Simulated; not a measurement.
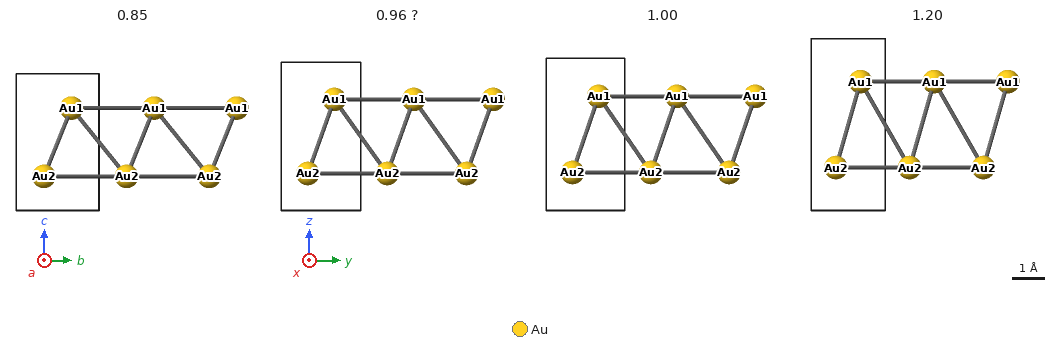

A crystal of Au (P6_3/mmc): the ratio of the cell's length along z to its lengths across, counted as 1 for the reference, is changed at fixed volume (a c/a path), with the atoms kept at their fractional coordinates. x, y and z are the Cartesian axes of the input. The picture is a ball-and-stick view of the cell of the calculation, repeated 3 × 3 × 1 with one cell outlined, seen along the a axis.

Theory: DFT r2SCAN, scalar-relativistic, plane waves, PAW. Set-up: plane-wave cutoff 500 eV; k-point mesh 24 × 24 × 14; occupations gaussian; smearing width 0.15 eV; no spin polarisation. Energies (free energies at the smearing named) are counted from the relaxed crystal.

```csv
axial ratio over its reference value,ΔE (meV/atom)
0.85,62.3
0.92,17.5
0.96,?
1.00,0.0
1.10,24.8
1.20,109.7
```

### One row is withheld. What is its energy?

A straight line between the two neighbours gives 8.8 meV/atom. A cubic through the four nearest rows (0.85, 0.92, 1.00, 1.10) gives, with Lagrange weights, (−0.0853)(62.3) + (0.6111)(17.5) + (0.5133)(0.0) + (−0.0391)(24.8) = 4.4 meV/atom. The calculation gives 3.8 meV/atom, so the cubic is 0.6 meV/atom too high and the straight line 5.0 meV/atom too high, as the curve bends upwards here.

The whole profile:

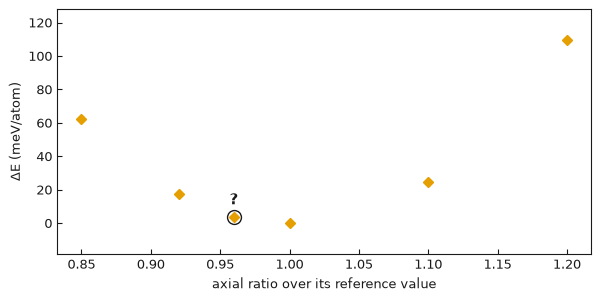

Timing: 6 of the runs behind this (r2SCAN single point; inputs of 2 atoms) needed 29 to 47 s of wall time each (median 40 s), on one thread of Intel Xeon Platinum 8259CL (Skylake/Cascade Lake). Launch command: `dft run input.yaml --threads 1 --pin off --max-ram 2560MiB --backend cpu --events-out ev --progress --plain --runs-dir out`. The hosts were shared with other jobs. The program was a development build.
